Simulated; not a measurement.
Consider La2PdO4.

```
La Pd O
1.0
     4.08766   -4.08766    0.00000
     2.04383   -2.04383    6.33077
    -4.08766   -8.17531    0.00000
La Pd O
6 3 12
Direct
  0.31807 0.69720 0.66667
  0.98473 0.69720 0.33333
  0.65140 0.69720 0.00000
  0.01527 0.30280 0.66667
  0.68193 0.30280 0.33333
  0.34860 0.30280 0.00000
  0.33333 0.00000 0.33333
  0.00000 0.00000 0.00000
  0.66667 0.00000 0.66667
  0.50000 0.00000 0.50000
  0.16667 0.00000 0.16667
  0.83333 0.00000 0.83333
  0.00000 0.00000 0.50000
  0.66667 0.00000 0.16667
  0.33333 0.00000 0.83333
  0.25000 0.50000 0.50000
  0.91667 0.50000 0.16667
  0.58333 0.50000 0.83333
  0.75000 0.50000 0.50000
  0.41667 0.50000 0.16667
  0.08333 0.50000 0.83333
```

Space group I4/mmm.

The calculation used DFT PBE, scalar-relativistic, plane waves, PAW.

### What will maps of the valence pseudo-density and electron localisation function show?

Pd–O (2.04 Å): ρ is about 0.68 e/Å³ halfway; the ELF peaks at about 0.75 in the valence shell of O, 0.6 Å from its nucleus, and is about 0.15 at the midpoint: no shared electron pair shows on this line.
La–O (2.39 Å): ρ at the midpoint is about 0.48 e/Å³; the ELF is about 0.25 at the midpoint (no shared electron pair shows on this line).

### Does the calculation give a band gap?

It has no gap at the Fermi level in this calculation; for some compounds with open d or f shells that is a failure of the functional, or of the magnetic order tried, and not a property.

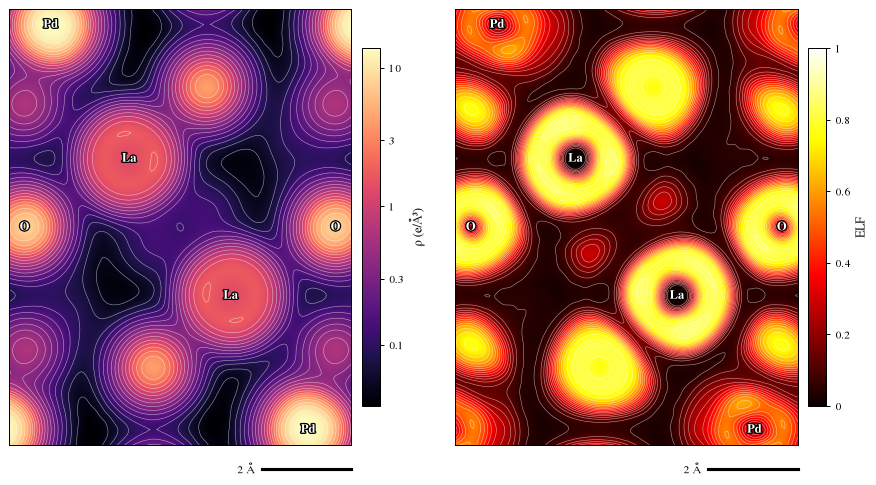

Computed valence pseudo-density and electron localisation function on the (100) plane of the calculation cell, in this order. Atoms just off the plane (O, 0.4 Å away) can leave unmarked features too.

Core electrons are frozen (PAW), and the valence fields are smoothed inside the atomic spheres.

Run time: the PBE single point behind this (21 atoms in its input) took 7.3 s of wall time on 8 threads of Intel Xeon Platinum 8259CL (Skylake/Cascade Lake), with a peak memory of 2.1 GiB. Launch command: `dft run input.yaml --threads 8 --pin off --max-ram 14336MiB --backend cpu --events-out ev --progress --plain --runs-dir out`. The host was shared with other jobs. The program was a development build.
